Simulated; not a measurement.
Read the following structure.

```
K Ni F
1.0
     4.08000    0.00000    0.00000
     0.00000    4.08000    0.00000
     0.00000    0.00000    4.08000
K Ni F
1 1 3
Direct
  0.00000 0.00000 0.00000
  0.50000 0.50000 0.50000
  0.00000 0.50000 0.50000
  0.50000 0.00000 0.50000
  0.50000 0.50000 0.00000
```

**Before looking at a picture, describe the arrangement of atoms.**

The structure is one of KNiF₃. The atoms follow space group Pm-3m (No. 221); the Bravais lattice is primitive cubic. The arrangement is known as cubic perovskite. The cell has 5 atoms, namely 1 K, 1 Ni, 3 F. The neighbours of K are twelve F in a cuboctahedral arrangement at 2.88 Å. About every Ni there are six F in an octahedral arrangement at 2.04 Å. Each F atom is coordinated by four K and two Ni in a distorted octahedral arrangement (2.88 Å to K, 2.04 Å to Ni). The bonds build a three-dimensional framework.

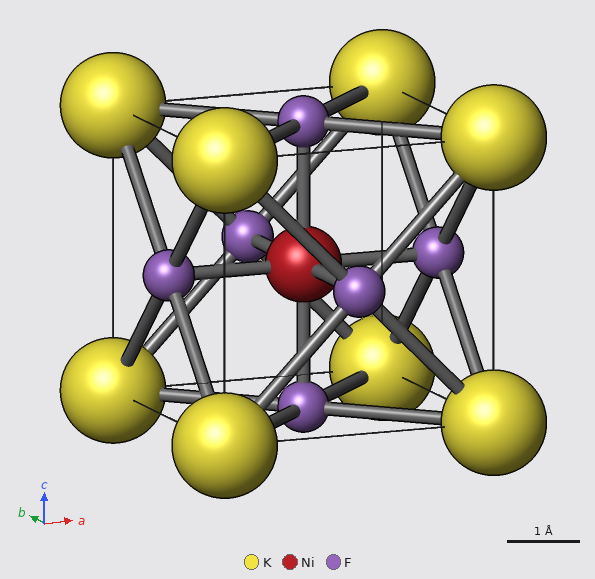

A ball-and-stick rendering, viewed slightly off an axis. The conventional unit cell is drawn as a box.

Its origin is a structure listed in the Materials Project. The structure drawn was relaxed with DFT PBE, scalar-relativistic, plane waves, PAW.

The PBE cell relaxation behind this (5 atoms in its input) needed 57 s on one thread of Intel Xeon 6975P-C (Granite Rapids), with a peak memory of 0.48 GiB. Command: `dft run input.yaml --threads 1 --pin off --max-ram 2560MiB --backend cpu --events-out ev --progress --plain --runs-dir out`. The host was shared, and the program was a development build.
